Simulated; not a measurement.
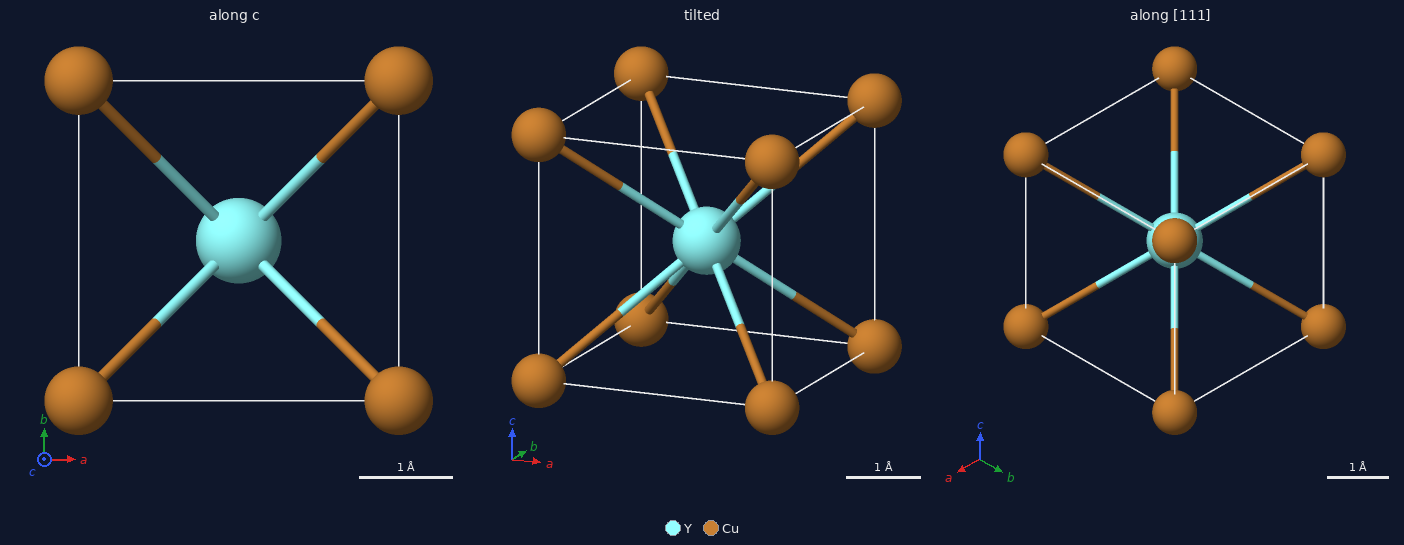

The structure above is drawn in ball-and-stick style and viewed along the c axis, slightly off an axis and along [111]. Thin lines show the conventional unit cell, with boundary atoms drawn in all their periodic places.

> Count the atoms and give the formula.

YCu. The cell holds 1 Y, 1 Cu, counting shared atoms by their share.

> What are the crystal system and the lattice centring?

Primitive cubic.

> What space-group symmetry does the structure have?

Pm-3m (No. 221), with Y on 1b and Cu on 1a.

> Which known structure type is this?

Caesium chloride (CsCl, B2) type.

> What lies around Y?

Eight Cu in a cubic arrangement at about 3.0 Å.

> Describe the connectivity.

The bonds build a three-dimensional framework.

The structure comes from a structure as deposited in the Crystallography Open Database, with elements exchanged, so it need not be a known form of the compound. The geometry comes from a coarse first relaxation with DFT r2SCAN, scalar-relativistic, plane waves, PAW.

The r2SCAN cell relaxation behind this (2 atoms in its input) took 19 s (wall time) on one thread of Arm Neoverse V1, with a peak memory of 0.4 GiB. The host was shared, so the time is rough. The program was a development build.
